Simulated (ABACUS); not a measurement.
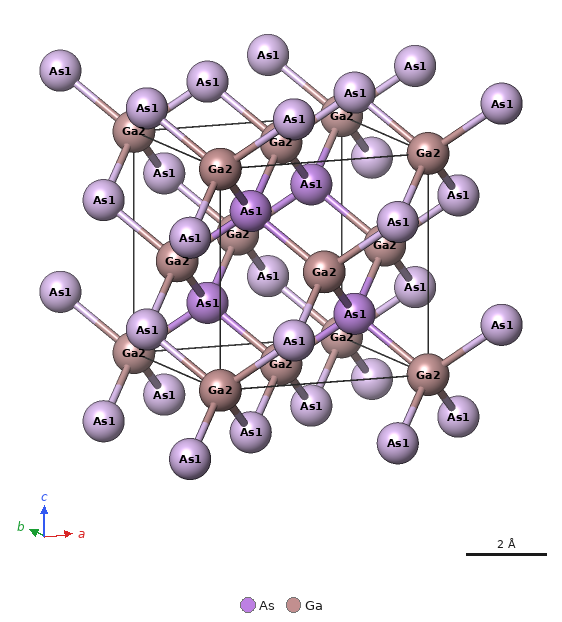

Figure 1. The starting structure (ball-and-stick view of the cell 4 times as large as that of the calculation, set on its symmetry axes, seen slightly off an axis; neighbours outside the cell are drawn fainter; atoms are numbered from 1 in the order of the input). Near neighbours in the crystal (not all of them lie inside the picture): As has 4 Ga at 2.45 Å; Ga has 4 As at 2.45 Å.

## Geometry relaxation of GaAs (part 1 of 2)

The run: geometry relaxation of GaAs (F-43m, 2 atoms in the cell). Method and program: Kohn-Sham DFT of a periodic cell, revPBE, GBRV ultrasoft 1.5 PBE, no spin polarisation (ABACUS 3.10.1).

The structure derives from an entry of the Crystallography Open Database.

Input file
```
INPUT_PARAMETERS
suffix              GaAs
calculation         cell-relax
basis_type          pw
pseudo_dir          ./
latname             fcc
symmetry            1
dft_functional      revpbe
ecutwfc             40
pseudo_rcut         10
nspin               1
nbands              16
ks_solver           dav
smearing_method     fd
smearing_sigma      0.00367493
scf_thr             1e-08
scf_nmax            100
mixing_type         broyden
mixing_beta         0.7
cal_force           1
cal_stress          1
ecutrho             320
relax_nmax          60
force_thr_ev        0.02
relax_method        cg
out_stru            1
stress_thr          1
kpar                4
```

File STRU
```
ATOMIC_SPECIES
As 74.9216 as_pbe_v1.uspp.F.UPF
Ga 69.7230 ga_pbe_v1.4.uspp.F.UPF

LATTICE_CONSTANT
10.6839445908

ATOMIC_POSITIONS
Direct

As
0.0
1
0.2500000000 0.2500000000 0.2500000000 1 1 1

Ga
0.0
1
0.0000000000 0.0000000000 0.0000000000 1 1 1
```

File KPT
```
K_POINTS
0
Gamma
6 6 6 0 0 0
```

Run on 4 threads of AMD EPYC (Zen 3), 16 GiB of memory available, shared host.

Launched with:
```bash
OMP_NUM_THREADS=1 mpirun -np 4 abacus > log
```

Log
```
ABACUS v3.10.1

               Atomic-orbital Based Ab-initio Computation at UStc

 ------------------------------------------------------------------------------------

 READING GENERAL INFORMATION
                           global_out_dir = OUT.GaAs/
                           global_in_card = INPUT
                               pseudo_dir = ./
                              orbital_dir =
                                    DSIZE = 4
                                    GSIZE = 1

 READING UNITCELL INFORMATION
                                    ntype = 2
                  lattice constant (Bohr) = 10.6839
              lattice constant (Angstrom) = 5.6537

 READING ATOM TYPE 1
                               atom label = As
                      L=0, number of zeta = 1
                      L=1, number of zeta = 1
                      L=2, number of zeta = 1
             number of atom for this type = 1

 READING ATOM TYPE 2
                               atom label = Ga
                      L=0, number of zeta = 1
                      L=1, number of zeta = 1
                      L=2, number of zeta = 1
             number of atom for this type = 1

                        TOTAL ATOM NUMBER = 2
DIRECT COORDINATES
    atom                   x                   y                   z     mag                  vx                  vy                  vz
taud_As1            0.2500000000        0.2500000000        0.2500000000  0.0000        0.0000000000        0.0000000000        0.0000000000
taud_Ga1            0.0000000000        0.0000000000        0.0000000000  0.0000        0.0000000000        0.0000000000        0.0000000000

                          Volume (Bohr^3) = 304.884
                             Volume (A^3) = 45.1791

 Lattice vectors: (Cartesian coordinate: in unit of a_0)
                 -0.5                  +0                +0.5
                   +0                +0.5                +0.5
                 -0.5                +0.5                  +0
 Reciprocal vectors: (Cartesian coordinate: in unit of 2 pi/a_0)
                   -1                  -1                  +1
                   +1                  +1                  +1
                   -1                  +1                  -1
 The esolver type has been set to : ksdft_pw

                PAO radial cut off (Bohr) = 10

 Read in pseudopotential file is as_pbe_v1.uspp.F.UPF
                     pseudopotential type = US
          exchange-correlation functional = PBE
                 nonlocal core correction = 1
                        valence electrons = 5
                                     lmax = 2
                           number of zeta = 2
                     number of projectors = 6
                           L of projector = 0
                           L of projector = 0
                           L of projector = 1
                           L of projector = 1
                           L of projector = 2
                           L of projector = 2
 XC functional updated to : revpbe
          exchange-correlation functional = REVPBE
                PAO radial cut off (Bohr) = 10

 Read in pseudopotential file is ga_pbe_v1.4.uspp.F.UPF
                     pseudopotential type = US
          exchange-correlation functional = PBE
                 nonlocal core correction = 1
                        valence electrons = 19
                                     lmax = 2
                           number of zeta = 4
                     number of projectors = 6
                           L of projector = 0
                           L of projector = 0
                           L of projector = 1
                           L of projector = 1
                           L of projector = 2
                           L of projector = 2
 XC functional updated to : revpbe
          exchange-correlation functional = REVPBE
     initial pseudo atomic orbital number = 16

 SETUP THE ELECTRONS NUMBER
            electron number of element As = 5
      total electron number of element As = 5
            electron number of element Ga = 19
      total electron number of element Ga = 19
            AUTOSET number of electrons:  = 24
                           occupied bands = 12
                                   NBANDS = 16
                                   NLOCAL = 18

%%%%%%%%%%%%%%%%%%%%%%%%%%%%%%%%%%%%%%%%%%%%%%%%%%%%%%%%%%%%%%%%%%%%%%%%%%%%%%%%%%%%%%%%%%%%%%%%%%%%%%%%%%
 Warning: the number of valence electrons in pseudopotential > 3 for Ga: [Ar] 3d10 4s2 4p1
 Pseudopotentials with additional electrons can yield (more) accurate outcomes, but may be less efficient.
 If you're confident that your chosen pseudopotential is appropriate, you can safely ignore this warning.
%%%%%%%%%%%%%%%%%%%%%%%%%%%%%%%%%%%%%%%%%%%%%%%%%%%%%%%%%%%%%%%%%%%%%%%%%%%%%%%%%%%%%%%%%%%%%%%%%%%%%%%%%%

 SETUP THE PLANE WAVE BASIS
 energy cutoff for charge/potential (unit:Ry) = 160
            fft grid for charge/potential = [ 32, 32, 32 ]
                        fft grid division = [ 1, 1, 1 ]
        big fft grid for charge/potential = [ 45, 45, 45 ]
                                     nbxx = 91125
                                     nrxx = 32768

 SETUP PLANE WAVES FOR CHARGE/POTENTIAL
                    number of plane waves = 10417
                         number of sticks = 637

 PARALLEL PW FOR CHARGE/POTENTIAL
     PROC   COLUMNS(POT)             PW
        1            637          10417
 --------------- sum -------------------
        1            637          10417
                            number of |g| = 156
                                  max |g| = 460
                                  min |g| = 0

 energy cutoff for dense charge/potential (unit:Ry) = 320
      fft grid for dense charge/potential = [ 45, 45, 45 ]
                                     nrxx = 91125

 SETUP PLANE WAVES FOR dense CHARGE/POTENTIAL
                    number of plane waves = 29603
                         number of sticks = 1261

 PARALLEL PW FOR dense CHARGE/POTENTIAL
     PROC   COLUMNS(POT)             PW
        1           1261          29603
 --------------- sum -------------------
        1           1261          29603
                            number of |g| = 311
                                  max |g| = 923
                                  min |g| = 0

----------- Double Check Mixing Parameters Begin ------------
mixing_type: broyden
mixing_beta: 0.7
mixing_gg0: 1
mixing_gg0_min: 0.1
mixing_ndim: 8
----------- Double Check Mixing Parameters End ------------

 LATTICE VECTORS: (CARTESIAN COORDINATE: IN UNIT OF A0)
                 -0.5                  +0                +0.5
                   +0                +0.5                +0.5
                 -0.5                +0.5                  +0
                       right hand lattice = 1
                                   NORM_A = 0.707107
                                   NORM_B = 0.707107
                                   NORM_C = 0.707107
                           ALPHA (DEGREE) = 60
                           BETA  (DEGREE) = 60
                           GAMMA (DEGREE) = 60

 The lattice vectors have been changed (STRU_SIMPLE.cif)

(for optimal symmetric configuration:)
                             BRAVAIS TYPE = 3
                     BRAVAIS LATTICE NAME = 03. Cubic F (face-centered)
                                    ibrav = 3
                                    IBRAV = 3
                                  BRAVAIS = FACE CENTERED CUBIC
                       LATTICE CONSTANT A = 1
Original cell was already a primitive cell.
                        ROTATION MATRICES = 48
              PURE POINT GROUP OPERATIONS = 24
                   SPACE GROUP OPERATIONS = 24
                                       C2 = 3
                                       C3 = 8
                                       C4 = 0
                                       C6 = 0
                                       S1 = 6
                                       S3 = 0
                                       S4 = 6
                                       S6 = 0
                              POINT GROUP = T_d
                                       C2 = 3
                                       C3 = 8
                                       C4 = 0
                                       C6 = 0
                                       S1 = 6
                                       S3 = 0
                                       S4 = 6
                                       S6 = 0
               POINT GROUP IN SPACE GROUP = T_d

 SETUP K-POINTS
                                    nspin = 1
                   Input type of k points = Monkhorst-Pack(Gamma)
                                   nkstot = 216
                       right hand lattice = 1
(for reciprocal lattice: )
                             BRAVAIS TYPE = 2
                     BRAVAIS LATTICE NAME = 02. Cubic I (body-centered)
                                    ibrav = 2
                       right hand lattice = 1
(for k-lattice: )
                             BRAVAIS TYPE = 2
                     BRAVAIS LATTICE NAME = 02. Cubic I (body-centered)
                                    ibrav = 2
                       right hand lattice = 1
                        ROTATION MATRICES = 48
                               nkstot_ibz = 16
K-POINTS REDUCTION ACCORDING TO SYMMETRY
     IBZ    DIRECT_X    DIRECT_Y    DIRECT_Z  WEIGHT  ibz2bz
       1  0.00000000  0.00000000  0.00000000  0.0046       0
       2  0.16666667  0.16666667  0.16666667  0.0370       1
       3  0.33333333  0.33333333  0.33333333  0.0370       2
       4  0.50000000  0.50000000  0.50000000  0.0185       3
       5  0.16666667  0.16666667  0.00000000  0.0278       7
       6  0.33333333  0.33333333  0.16666667  0.1111       8
       7  0.50000000  0.50000000  0.33333333  0.1111       9
       8  0.50000000  0.33333333  0.33333333  0.1111      10
       9  0.33333333  0.16666667  0.16666667  0.0556      11
      10  0.33333333  0.33333333  0.00000000  0.0278      14
      11  0.50000000  0.50000000  0.16666667  0.1111      15
      12 -0.33333333  0.33333333  0.33333333  0.0556      16
      13  0.50000000  0.50000000  0.00000000  0.0139      21
      14  0.50000000  0.33333333  0.16666667  0.1111      51
      15  0.50000000  0.33333333 -0.33333333  0.1111      52
      16  0.50000000  0.33333333 -0.16666667  0.0556      58

                               nkstot now = 16
[... K-POINTS DIRECT COORDINATES: 16 rows ...]

           k-point number in this process = 4
       minimum distributed K point number = 4
[... stars of the k points ...]

[... K-POINTS CARTESIAN COORDINATES: 4 rows ...]

[... K-POINTS DIRECT COORDINATES: 4 rows ...]

 SETUP PLANE WAVES FOR WAVE FUNCTIONS
     energy cutoff for wavefunc (unit:Ry) = 40
              fft grid for wave functions = [ 32, 32, 32 ]
                    number of plane waves = 1639
                         number of sticks = 187

 PARALLEL PW FOR WAVE FUNCTIONS
     PROC   COLUMNS(POT)             PW
        1            187           1639
 --------------- sum -------------------
        1            187           1639

 SETUP NONLOCAL PSEUDOPOTENTIALS IN PLANE WAVE BASIS
 As non-local projectors:
 projector 1 L=0
 projector 2 L=0
 projector 3 L=1
 projector 4 L=1
 projector 5 L=2
 projector 6 L=2
 Ga non-local projectors:
 projector 1 L=0
 projector 2 L=0
 projector 3 L=1
 projector 4 L=1
 projector 5 L=2
 projector 6 L=2
      TOTAL NUMBER OF NONLOCAL PROJECTORS = 36

 Init Non-Local PseudoPotential table :
 Init Non-Local-Pseudopotential done.

                                     npwx = 1315

 Make real space PAO into reciprocal space.
       max mesh points in Pseudopotential = 697
     dq(describe PAO in reciprocal space) = 0.01
                                    max q = 1272

 number of pseudo atomic orbitals for As is 2
WARNING: norm of atomic wavefunction # 2 of atomic type As is 0.999959, renormalized

 number of pseudo atomic orbitals for Ga is 4
WARNING: norm of atomic wavefunction # 4 of atomic type Ga is 0.999965, renormalized

 -------------------------------------------
 STEP OF RELAXATION : 1
 -------------------------------------------
                                 init_chg = atomic

 PW ALGORITHM --------------- ION=   1  ELEC=   1--------------------------------

 Density error is 6.88598711815
                          Error Threshold = 0.01
----------------------------------------------------------
     Energy           Rydberg                 eV
----------------------------------------------------------
 E_KohnSham     -451.5551810004      -6143.7234230274
 E_Harris       -522.3690945107      -7107.1961444462
 E_Fermi        0.6961784869         9.4719942473
----------------------------------------------------------

 PW ALGORITHM --------------- ION=   1  ELEC=   2--------------------------------

 Density error is 4.82582028471
                          Error Threshold = 0.01
----------------------------------------------------------
     Energy           Rydberg                 eV
----------------------------------------------------------
 E_KohnSham     -455.3320549068      -6195.1104287818
 E_Harris       -404.9305170941      -5509.3623265663
 E_Fermi        0.5075021753         6.9049213315
----------------------------------------------------------

 PW ALGORITHM --------------- ION=   1  ELEC=   3--------------------------------

 Density error is 0.348915366611
                          Error Threshold = 0.01
----------------------------------------------------------
     Energy           Rydberg                 eV
----------------------------------------------------------
 E_KohnSham     -455.7733374077      -6201.1143852207
 E_Harris       -441.7287086103      -6010.0274072822
 E_Fermi        0.5343886353         7.2707303865
----------------------------------------------------------

 PW ALGORITHM --------------- ION=   1  ELEC=   4--------------------------------

 Density error is 0.0531916174326
                          Error Threshold = 0.00145381402755
----------------------------------------------------------
     Energy           Rydberg                 eV
----------------------------------------------------------
 E_KohnSham     -455.7766177174      -6201.1590161239
 E_Harris       -450.0663726220      -6123.4671458501
 E_Fermi        0.5545829262         7.5454878103
----------------------------------------------------------

 PW ALGORITHM --------------- ION=   1  ELEC=   5--------------------------------

 Density error is 0.000685296149497
                          Error Threshold = 0.000221631739303
----------------------------------------------------------
     Energy           Rydberg                 eV
----------------------------------------------------------
 E_KohnSham     -455.7869984770      -6201.3002536050
 E_Harris       -455.1846822224      -6193.1053205446
 E_Fermi        0.5635642348         7.6676847826
----------------------------------------------------------

 PW ALGORITHM --------------- ION=   1  ELEC=   6--------------------------------

 Density error is 0.00035433492449
                          Error Threshold = 2.8554006229e-06
----------------------------------------------------------
     Energy           Rydberg                 eV
```
